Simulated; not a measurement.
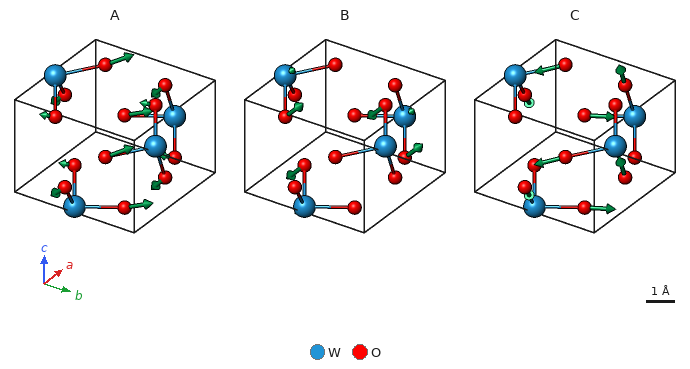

Modes of crystalline WO3, space group P4/nmm (No. 129), at the zone centre (one member of each degenerate set). Displacements are drawn as green arrows; their common scale and sign are arbitrary. A ball-and-stick model of the cell of the calculation, seen from a free direction.

All numbers below come from DFT PBEsol, scalar-relativistic, plane waves, PAW.

Frequencies are those without the non-analytic (LO–TO) term.

Q: Give the symmetry species and the selection rules of each.

A: A is E_u, infrared-active by symmetry (592 cm⁻¹). B is E_g, Raman-active by symmetry (243 cm⁻¹). C is B₁u, silent by symmetry (neither infrared- nor Raman-active) (495 cm⁻¹). The crystal has a centre of inversion, so no mode is both.

The PBEsol phonon run behind this took 6.1 min of wall time on 2 threads of Intel Xeon 6975P-C (Granite Rapids), with a peak memory of 4.9 GiB. The host was shared, and the program was a development build.
